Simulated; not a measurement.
A series of calculations on CdTe

Part 1: Relaxation

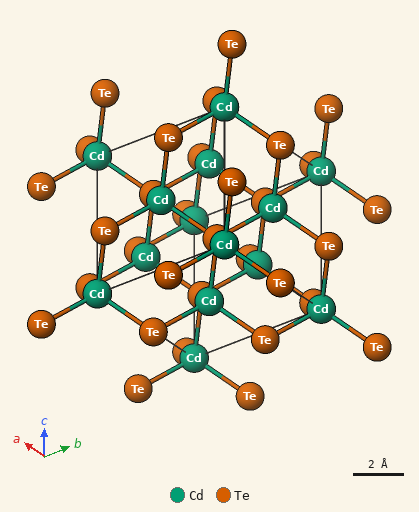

Crystalline CdTe (set up in F-43m), before the relaxation. Style: ball-and-stick. Shown: the conventional cell (4 times the calculation's cell), from a free direction. Lengths and directions refer to the drawn axes.

Theory: DFT PBEsol, scalar-relativistic, plane waves, PAW.

Input
```yaml
crystal:
  lattice:
    - [0.0, 3.205, 3.205]
    - [3.205, 0.0, 3.205]
    - [3.205, 3.205, 0.0]
  atoms:
    - { symbol: Cd, position: [0.0, 0.0, 0.0] }
    - { symbol: Te, position: [0.75, 0.75, 0.75] }
basis:
  ecutwfc: 420
kpoints:
  mp_grid: { grid: [8, 8, 8] }
hamiltonian:
  xc: pbesol
scf:
  occupations: { method: gaussian, width: 0.02 }
output:
  forces: true
  stress: true
  eigenvalues: true
relax:
  adjacent_minimum: "off"
  f_tol: 0.005
  max_steps: 80
  cell: { stress_tol: 0.05 }
```

**What does the optimiser find from here?**

No atom moves by more than 0.005 Å relative to the cell. The volume changes by +3.8 %, with a = b = c 6.410 → 6.489 Å (+1.2 %). Near-neighbour distances that change, for instance: Cd1–Te2 2.776 → 2.810 Å. The space group stays F-43m (No. 216). After 3 accepted moves (4 points after the start) the energy has fallen by 6.2 meV per atom. All forces vanish by symmetry, so only the cell relaxes. The pressure goes from 1.67 to 0.00 GPa. The SCF was repeated once at an unchanged geometry on a basis and grid sized afresh for the cell, which shifted the energy by 0.2 meV per atom at most.

History of the run:

```json
{"step": "0", "E − E(0), meV/atom": "0.00", "pressure, GPa": "1.67", "volume, Å³/atom": "32.922", "note": ""}
{"step": "1", "E − E(0), meV/atom": "-3.96", "pressure, GPa": "-0.82", "volume, Å³/atom": "34.885", "note": ""}
{"step": "2", "E − E(0), meV/atom": "-5.97", "pressure, GPa": "-0.06", "volume, Å³/atom": "34.211", "note": ""}
{"step": "3", "E − E(0), meV/atom": "-5.99", "pressure, GPa": "0.00", "volume, Å³/atom": "34.160", "note": ""}
{"step": "4", "E − E(0), meV/atom": "-6.21", "pressure, GPa": "0.00", "volume, Å³/atom": "34.160", "note": "same geometry, new basis"}
```

After the run, drawn alike:

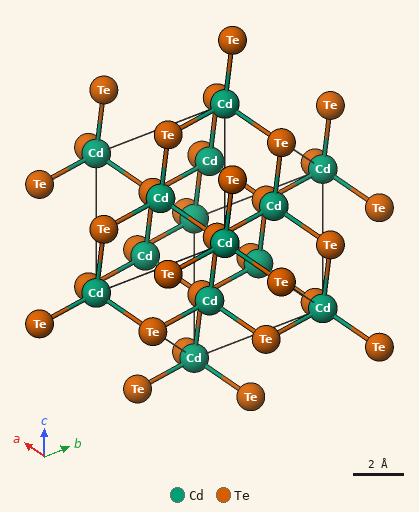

Part 2: Relaxation

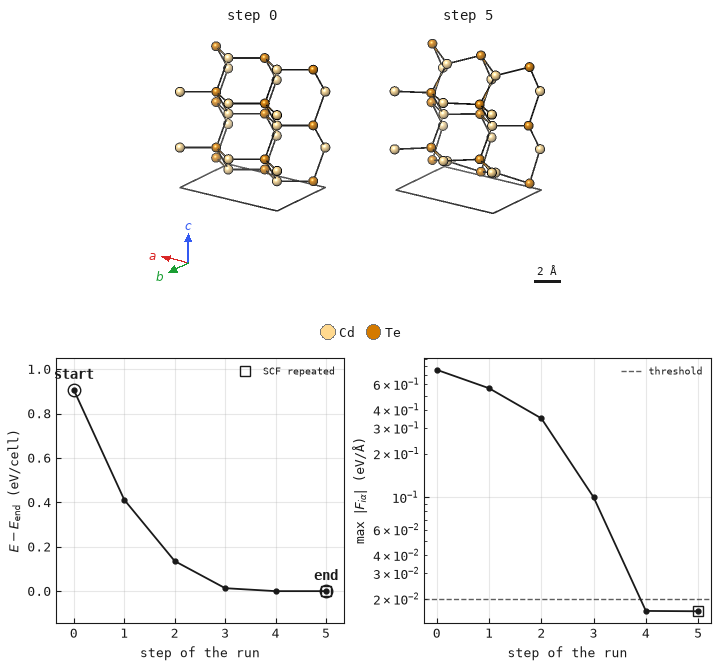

First and last geometry of a relaxation of a slab of composition CdTe (cut from the F-43m phase), with the history of the run. A ball-and-stick model of the 2 × 1 repeat of the cell, outlined in the plane, without the vacuum, seen from a free direction.

Case: (1 1 0) slab, atoms relaxed. The slab is the (1 1 0) face of CdTe.

Theory: DFT PBEsol, scalar-relativistic, plane waves, PAW. (plane-wave cutoff 420 eV; k-point mesh 6 × 4 × 1; occupations gaussian; smearing width 0.05 eV; no spin polarisation; dipole correction; atoms relaxed in a fixed cell; force threshold 0.02 eV/Å; at most 60 steps)

Q: What do the curves and the structures tell?

A: It converged. The largest moves relative to the structure's centre, 0.69 Å, are those of Cd atoms. Largest moves by element: Cd 0.69 Å, Te 0.21 Å. The lattice vectors keep their values. Among the contacts that change: Cd–Te 2.810 → 2.755 Å, Cd–Te 2.810 → 2.842 Å, Cd–Te 2.810 → 2.786 Å, Cd–Te 2.810 → 2.820 Å. Among the angles between lasting bonds that change: Cd–Te–Cd 109.5° → 89.5°, Cd–Te–Cd 109.5° → 92.8°, Te–Cd–Te 109.5° → 123.3°. After 4 accepted moves (5 points after the start) the energy has fallen by 0.906 eV per cell of the calculation. Largest force component: 0.75 eV/Å at the start, 0.016 eV/Å at the end. 1 step only repeated the SCF at the same geometry. The run took roughly 8 core-minutes on a shared host.

Part 3: A change

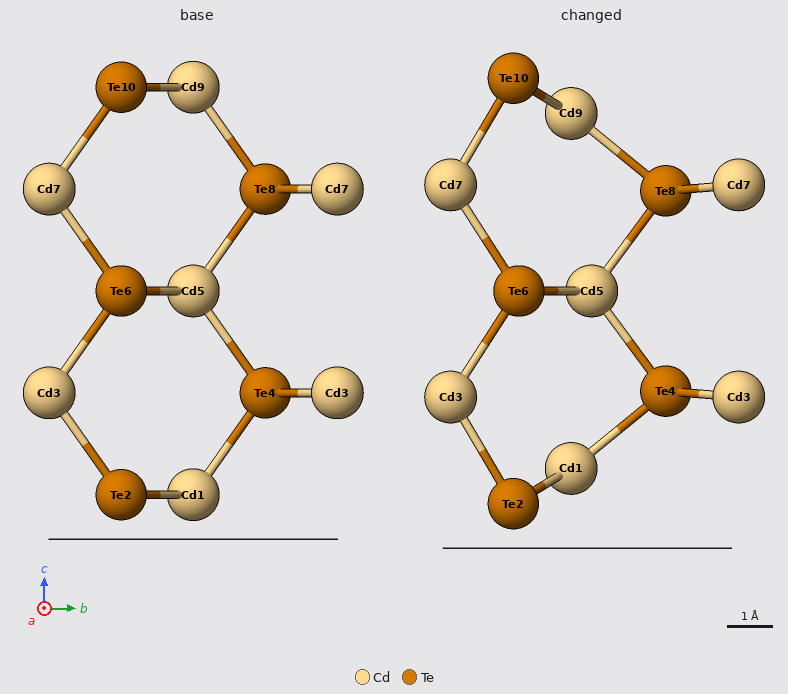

Left: a (1 1 0) slab of CdTe as cut from the relaxed bulk. Right: the same structure after one change, at the same scale. A ball-and-stick model of the cell of the calculation, outlined in the plane, without the vacuum, seen along the a axis.

Theory: DFT PBEsol, scalar-relativistic, plane waves, PAW. Settings: plane-wave cutoff 420 eV; occupations gaussian; no spin polarisation. The k-mesh is chosen for each cell (8×8×8, 6×4×1). Smearing widths differ between the runs.

The atoms of the slab are relaxed at the bulk's in-plane cell.

### And its effect?

The surface energy (mean of the two faces) falls from 0.52 to 0.27 J/m². The top spacing, between the CdTe and CdTe planes, goes from 2.29 to 2.07 Å (−9.7 %), the bottom one (CdTe to CdTe) from 2.29 to 2.07 Å (−9.7 %). The top plane rumples by 0.79 Å. The cell stays as it was. The largest moves relative to the structure's centre, 0.69 Å, are those of Cd1 and Cd9. Cd1 goes at 32° to the normal (+c side). By element the largest moves are Cd 0.69 Å, Te 0.21 Å. Some distances before and after: Cd–Te 2.810 → 2.752 to 2.842 Å.
